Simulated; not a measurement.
# Two runs on AlRu

System: AlRu (2 atoms in the cell).
Method of run 1: DFT PBEsol, scalar-relativistic, plane waves, PAW, no spin polarisation.

The structure derives from an entry of the Crystallography Open Database. Text and figures count atoms from 1; the logs count them from 0 in places.

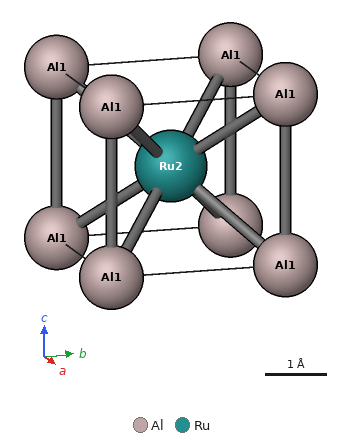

**Figure 1.** The structure (ball-and-stick view of the cell of the calculation, set on other vectors, seen slightly off an axis; atoms are numbered from 1 in the order of the input). An atom can appear more than once, as a periodic image.

### The input, run 1
```yaml
crystal:
  lattice:
    - [2.871936, 0.0, 0.0]
    - [0.0, 2.9916, 0.0]
    - [0.0, 0.0, 2.9916]
  atoms:
    - { symbol: Al, position: [0.0, 0.0, 0.0] }
    - { symbol: Ru, position: [0.5, 0.5, 0.5] }
basis:
  ecutwfc: 420
kpoints:
  mp_grid: { grid: [16, 16, 16] }
hamiltonian:
  xc: pbesol
scf:
  occupations: { method: gaussian, width: 0.15 }
output:
  forces: true
  stress: true
  eigenvalues: true
```

Launched with:
```bash
dft run input.yaml --threads 1 --pin off --max-ram 2560MiB --backend cpu --events-out ev --progress --plain --runs-dir out
```

Hardware: 1 thread of Intel Xeon @ 2.50GHz (Skylake/Cascade Lake), 189 GiB of memory available, shared host.

### Output, shortened to warnings, some set-up lines, iterations and results (run 1)
```
Basis set: ecut = 420 eV, 477 PW (Γ), exchange–correlation on 40×40×40 points (8 copies of the dense FFT grid, shifted against one another)
Symmetry: 16 space group operations
k-points: 405 of 4096
Initial density: superposition of atomic densities (neutral atoms: chi_scale 0, normalization atom), corrected by the library's trained network
[...]
SCF iter   1: F=—  HF=-6342.289777 eV  |F-HF|=—  |Δ(HF+E_count)|=         —  Δρ=9.05e-3  dr2=2.37e-2  ethr=1.77e-3  ⟨swp⟩=5.0  Hψ=28340  notcnv=0
SCF iter   2: F=—  HF=-6342.286241 eV  |F-HF|=—  |Δ(HF+E_count)|=   3.54e-3  Δρ=5.13e-3  dr2=8.65e-3  ethr=1.24e-4  ⟨swp⟩=1.1  Hψ=8947  notcnv=0
SCF iter   3: F=—  HF=-6342.284310 eV  |F-HF|=—  |Δ(HF+E_count)|=   1.93e-3  Δρ=5.40e-4  dr2=7.18e-5  ethr=4.55e-5  ⟨swp⟩=2.4  Hψ=8295  notcnv=0
SCF iter   4: F=—  HF=-6342.284243 eV  |F-HF|=—  |Δ(HF+E_count)|=   6.73e-5  Δρ=1.24e-4  dr2=2.94e-6  ethr=3.78e-7  ⟨swp⟩=2.0  Hψ=8214  notcnv=0
SCF iter   5: F=—  HF=-6342.284242 eV  |F-HF|=—  |Δ(HF+E_count)|=   3.73e-7  Δρ=2.55e-5  dr2=1.38e-7  ethr=1.55e-8  ⟨swp⟩=2.5  Hψ=9038  notcnv=0
SCF iter   6: F=-6342.284242 eV  HF=-6342.284242 eV  |F-HF|=7.55e-10  |Δ(HF+E_count)|=   4.39e-8  Δρ=2.76e-6  dr2=7.54e-10  ethr=5.26e-10  ⟨swp⟩=4.8  Hψ=20537  notcnv=0
SCF 1 converged in 6 iterations: F = -6342.284242 eV  dr2 = 7.54e-10
SCF converged after 6 iterations
Free energy (F): -6342.284242 eV
Harris-Foulkes:  -6342.284242 eV  (|F-HF|=7.55e-10)
Internal energy: -6342.266521 eV  (E = F + TS)
E sigma→0 (E₀):  -6342.275382 eV
Entropy (-TS):   -0.017721 eV (-8.861 meV/atom)
Fermi energy:    16.830443 eV
--- Per-component energies (eV) ---
  E_band       = -107.846816
  E_kinetic    = 545.365296
  E_local      = -1761.460893  (includes V_loc(G=0)·N_el)
  E_nonlocal   = 356.888008
  E_hartree    = 625.329608
  E_xc         = -231.621613
  E_vxc        = -271.406985  (∫ρ·V_xc dr)
  E_paw        = -3855.575695  (= ΣΔE_a)
  E_vpaw       = -227.892057  (= ΣTr[D̂ρ^β])
  E_aug_tail   = -0.000197  (compensation charges beyond the density's cutoff)
  E_ewald      = -2021.463470
  E_core_change = 0.272435  (= ΣΔE_core)
  E_smearing   = -0.017721  (= −TS)
  E_closure    = -0.000000  (closes the sum)
  Σ components = -6342.284242   (vs F -6342.284242, Δ=0.00e0)
--- Forces (eV/Å), atoms counted from 1 ---
  atom   1  Al    -0.00000000    -0.00000000     0.00000000
  atom   2  Ru     0.00000000    -0.00000000     0.00000000
  max |Σ_I F_I| component: 1.49e-29 eV/Å
--- Stress (GPa, compression-positive) ---
       11.544287       0.000000      -0.000000
        0.000000       3.434910      -0.000000
       -0.000000      -0.000000       3.434910
  P = ⅓ Tr σ = 6.1380 GPa (61.380 kbar)
```

The input of run 2 differs as follows (lines with − go, lines with + come):
```diff
-    - [2.871936, 0.0, 0.0]
+    - [3.051432, 0.0, 0.0]
```

What does this change do to the results?

With the same functional and potentials, run 2 lies 2.2 meV per atom lower. The pressure goes from 6.14 to −7.08 GPa. The volume per atom goes from 12.85 to 13.65 Å³. The number of SCF iterations is the same. The plane waves at Γ go from 477 to 503.

### Output, shortened to warnings, some set-up lines, iterations and results (run 2)
```
Basis set: ecut = 420 eV, 503 PW (Γ), exchange–correlation on 48×40×40 points (8 copies of the dense FFT grid, shifted against one another)
Symmetry: 16 space group operations
k-points: 405 of 4096
Initial density: superposition of atomic densities (neutral atoms: chi_scale 0, normalization atom), corrected by the library's trained network
[...]
SCF iter   1: F=—  HF=-6342.293973 eV  |F-HF|=—  |Δ(HF+E_count)|=         —  Δρ=8.83e-3  dr2=2.54e-2  ethr=1.77e-3  ⟨swp⟩=5.0  Hψ=27566  notcnv=0
SCF iter   2: F=—  HF=-6342.290662 eV  |F-HF|=—  |Δ(HF+E_count)|=   3.31e-3  Δρ=5.04e-3  dr2=9.26e-3  ethr=1.34e-4  ⟨swp⟩=1.1  Hψ=8935  notcnv=0
SCF iter   3: F=—  HF=-6342.288704 eV  |F-HF|=—  |Δ(HF+E_count)|=   1.96e-3  Δρ=5.36e-4  dr2=7.89e-5  ethr=4.87e-5  ⟨swp⟩=2.4  Hψ=7777  notcnv=0
SCF iter   4: F=—  HF=-6342.288635 eV  |F-HF|=—  |Δ(HF+E_count)|=   6.96e-5  Δρ=1.14e-4  dr2=2.94e-6  ethr=4.15e-7  ⟨swp⟩=2.0  Hψ=8863  notcnv=0
SCF iter   5: F=-6342.288634 eV  HF=-6342.288634 eV  |F-HF|=2.00e-8  |Δ(HF+E_count)|=   1.96e-7  Δρ=1.38e-5  dr2=3.40e-8  ethr=1.55e-8  ⟨swp⟩=2.5  Hψ=8891  notcnv=0
SCF iter   6: F=-6342.288634 eV  HF=-6342.288634 eV  |F-HF|=1.53e-9  |Δ(HF+E_count)|=   7.00e-9  Δρ=3.31e-6  dr2=2.07e-9  ethr=1.79e-10  ⟨swp⟩=2.6  Hψ=20699  notcnv=0
SCF 1 converged in 6 iterations: F = -6342.288634 eV  dr2 = 2.07e-9
SCF converged after 6 iterations
Free energy (F): -6342.288634 eV
Harris-Foulkes:  -6342.288634 eV  (|F-HF|=1.53e-9)
Internal energy: -6342.269101 eV  (E = F + TS)
E sigma→0 (E₀):  -6342.278868 eV
Entropy (-TS):   -0.019533 eV (-9.767 meV/atom)
Fermi energy:    15.627875 eV
--- Per-component energies (eV) ---
  E_band       = -128.314058
  E_kinetic    = 541.944760
  E_local      = -1818.212729  (includes V_loc(G=0)·N_el)
  E_nonlocal   = 356.405810
  E_hartree    = 644.341122
  E_xc         = -230.230908
  E_vxc        = -269.599632  (∫ρ·V_xc dr)
  E_paw        = -3855.247572  (= ΣΔE_a)
  E_vpaw       = -227.535018  (= ΣTr[D̂ρ^β])
  E_aug_tail   = -0.000188  (compensation charges beyond the density's cutoff)
  E_ewald      = -1981.541832
  E_core_change = 0.272435  (= ΣΔE_core)
  E_smearing   = -0.019533  (= −TS)
  E_closure    = -0.000000  (closes the sum)
  Σ components = -6342.288634   (vs F -6342.288634, Δ=0.00e0)
--- Forces (eV/Å), atoms counted from 1 ---
  atom   1  Al    -0.00000000    -0.00000000     0.00000000
  atom   2  Ru    -0.00000000     0.00000000     0.00000000
  max |Σ_I F_I| component: 6.41e-30 eV/Å
--- Stress (GPa, compression-positive) ---
       -9.144966      -0.000000       0.000000
       -0.000000      -6.040924       0.000000
        0.000000       0.000000      -6.040924
  P = ⅓ Tr σ = -7.0756 GPa (-70.756 kbar)
```

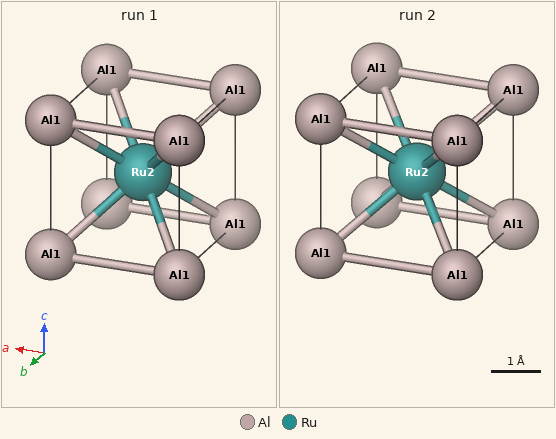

**Figure 2.** The two input geometries at one scale (ball-and-stick view of the cell of the calculation, seen at an oblique angle). The atoms keep their places relative to the cell (all moves are under 0.005 Å). Cell: a 2.872 → 3.051 Å (+6.3 %), b = c stay at 2.992 Å. Volume +6.2 %. Among the contacts that change: Ru2–Ru2 2.872 → 3.051 Å, Al1–Al1 2.872 → 3.051 Å, Al1–Ru2 2.557 → 2.608 Å.

### The two runs side by side

| quantity | run 1 | run 2 |
| --- | --- | --- |
| outcome | converged | converged |
| free energy per atom (eV) | −3171.1421 | −3171.1443 |
| energy per atom, smearing taken to zero (eV) | −3171.1377 | −3171.1394 |
| gap on the mesh (eV) | 0.00 | 0.00 |
| pressure (GPa) | 6.14 | −7.08 |
| volume per atom (Å³) | 12.85 | 13.65 |
| largest force (eV/Å) | 0.000 | 0.000 |
| SCF iterations | 6 | 6 |
| irreducible k-points | 405 | 405 |
| plane waves at Γ | 477 | 503 |
| wall time (shared host) | 17 s | 18 s |

For run 2: The cell is under a tension of 7.1 GPa at this level, so it is not at its volume of zero pressure.
